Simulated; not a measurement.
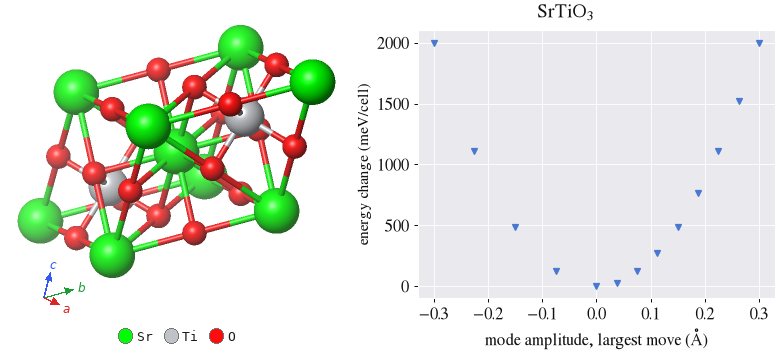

The figure shows the energy change against mode amplitude for SrTiO₃, space group Pm-3m (No. 221). The cell is drawn beside the plot.

The given structure:
```yaml
crystal:
  lattice:
    - [-3.89112, 0.00000, -3.89112]
    - [0.00000, -3.89112, -3.89112]
    - [-3.89112, -3.89112, 0.00000]
  atoms:
    - { symbol: Sr, position: [0.00000, 0.00000, 0.00000] }
    - { symbol: Sr, position: [0.50000, 0.50000, 0.50000] }
    - { symbol: Ti, position: [0.25000, 0.25000, 0.25000] }
    - { symbol: Ti, position: [0.75000, 0.75000, 0.75000] }
    - { symbol: O, position: [0.50000, 0.00000, 0.50000] }
    - { symbol: O, position: [0.00000, 0.50000, 0.00000] }
    - { symbol: O, position: [0.50000, 0.00000, 0.00000] }
    - { symbol: O, position: [0.00000, 0.50000, 0.50000] }
    - { symbol: O, position: [0.50000, 0.50000, 0.00000] }
    - { symbol: O, position: [0.00000, 0.00000, 0.50000] }
```

Displacement pattern for amplitude 1 (x, y, z for each atom, in the order of the cell):
| atom | x | y | z |
| --- | --- | --- | --- |
| Sr1 | 0.03 | 0.03 | 0.00 |
| Sr2 | −0.03 | −0.03 | 0.00 |
| Ti3 | 0.00 | 0.00 | 0.00 |
| Ti4 | 0.00 | 0.00 | 0.00 |
| O5 | 0.00 | 0.00 | −0.71 |
| O6 | 0.00 | 0.00 | 0.71 |
| O7 | 0.00 | 0.00 | 0.71 |
| O8 | 0.00 | 0.00 | −0.71 |
| O9 | −0.71 | −0.71 | 0.00 |
| O10 | 0.71 | 0.71 | 0.00 |

Computed with an electronic-structure code: a normal mode of the cell frozen into a crystal at growing amplitude, by plane-wave density functional theory with PAW datasets, free energies less that of the undisturbed cell, pressure positive in compression; scalar-relativistic. Level: PBEsol, no spin polarisation.

wave cutoff 420 eV; k mesh 6×6×6; occupations Gaussian; smearing width 0.05 eV; k shift (0, 0, 0) (mesh steps); start relaxed.

The points at mode amplitude −0.225, −0.075, 0.15 and 0.3 follow from computed ones by symmetry.

From this curve and the settings, what does the calculation give for the force along the mode, pressure and gap on the k mesh at the same points?

The force along the mode falls from 13.7 eV/Å at mode amplitude −0.3000 Å to −13.7 eV/Å at 0.3000 Å, and changes sign near 0.000 Å. The pressure goes from 1.841 GPa at mode amplitude −0.3000 Å to 1.841 GPa at 0.3000 Å, not monotonically, with a low of −0.001 GPa at 0.0000 Å. The gap on the k mesh stays open and runs from 1.607 eV at mode amplitude −0.3000 Å to 1.607 eV at 0.3000 Å, with its largest value, 1.852 eV, at 0.0000 Å.

```
mode amplitude, largest move (Å)  force along the mode (eV/Å)  pressure (GPa)  gap on the k mesh (eV)
                         -0.3000                         13.7           1.841                   1.607
                         -0.2250                         10.0           0.961                   1.720
                         -0.1500                          6.6           0.403                   1.796
                         -0.0750                          3.2           0.096                   1.838
                          0.0000                          0.0          -0.001                   1.852
                          0.0375                         -1.6           0.023                   1.849
                          0.0750                         -3.2           0.096                   1.838
                          0.1125                         -4.9           0.221                   1.821
                          0.1500                         -6.6           0.403                   1.796
                          0.1875                         -8.3           0.647                   1.763
                          0.2250                        -10.0           0.961                   1.720
                          0.2625                        -11.9           1.356                   1.669
                          0.3000                        -13.7           1.841                   1.607
```

Time and hardware: 9 of the runs behind this (PBEsol single point; inputs of 10 atoms) took 4.7 to 12 s of wall time each (median 9.3 s), on 2 threads of Arm Neoverse V1. Launch command: `dft run input.yaml --threads 2 --pin off --max-ram 5120MiB --backend cpu --events-out ev --progress --plain --runs-dir out`. The hosts were shared, so the times are rough. The program was a development build.
